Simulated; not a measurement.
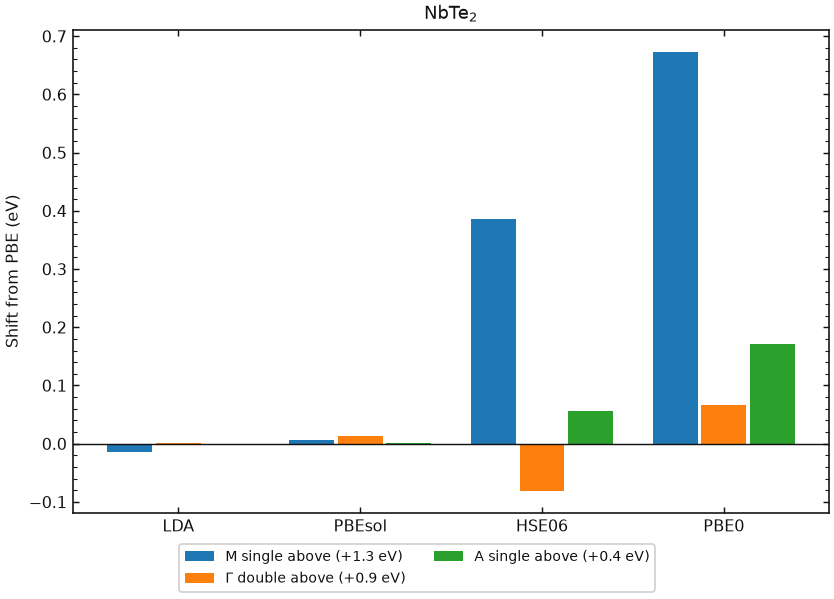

Levels near the Fermi level of CdI2-type NbTe2, space group P-3m1, 3 atoms in the cell (a = 3.720 Å, c = 7.148 Å (hexagonal axes)), a metal, by five methods on one cell, as shifts from PBE. Each level is counted from the Fermi level of its run and named by k point, degeneracy (spin aside) and side; the legend gives its PBE energy.

**Which method departs most from PBE, and how?**

PBE0: it moves M single above by +0.67 eV, Γ double above by +0.07 eV and A single above by +0.17 eV.

| method | M single above (eV) | Γ double above (eV) | A single above (eV) |
| --- | --- | --- | --- |
| LDA | 1.32 | 0.92 | 0.41 |
| PBE | 1.33 | 0.92 | 0.41 |
| PBEsol | 1.34 | 0.93 | 0.41 |
| HSE06 | 1.72 | 0.84 | 0.47 |
| PBE0 | 2.01 | 0.99 | 0.58 |

Settings. LDA: built-in PAW, 8×8×4 k mesh, 420 eV cutoff, Fermi-Dirac smearing of 0.05 eV. PBE: built-in PAW, 8×8×4 k mesh, 420 eV cutoff, Fermi-Dirac smearing of 0.05 eV. PBEsol: built-in PAW, 8×8×4 k mesh, 420 eV cutoff, Fermi-Dirac smearing of 0.05 eV. HSE06: built-in PAW, 6×6×4 k mesh, 420 eV cutoff, Fermi-Dirac smearing of 0.05 eV. PBE0: built-in PAW, 6×6×4 k mesh, 420 eV cutoff, Fermi-Dirac smearing of 0.05 eV. No run carries moments or holds spin-orbit coupling.

Spin-orbit coupling is left out, which matters for Te and Nb. Most measured crystals of this composition in the Crystallography Open Database have another space group (No. 12). LDA, PBEsol, HSE06 and PBE0: the PAW data sets were made with another functional. HSE06 and PBE0: the k mesh is thin for exact exchange. PBE0: unscreened exact exchange wrongly thins out the states at the Fermi level of a metal. The meshes or smearings differ, which moves the Fermi levels.

Wall-clock times with 3 atoms in the input: PBE single point, 4.9 s on 2 threads; LDA band structure, 6.7 s on 2 threads; PBEsol band structure, 14 s on 2 threads; PBE0 single point, 29 s on one NVIDIA H100 GPU, with 2 threads; HSE06 band structure, 86 s on one NVIDIA H100 GPU, with 2 threads. They ran on 2 threads of various AMD EPYC, Arm Neoverse and Intel Xeon processors, plus one NVIDIA H100 GPU for 2 of the runs. Each time covers all that its run computed. The hosts were shared, and the program was a development build.
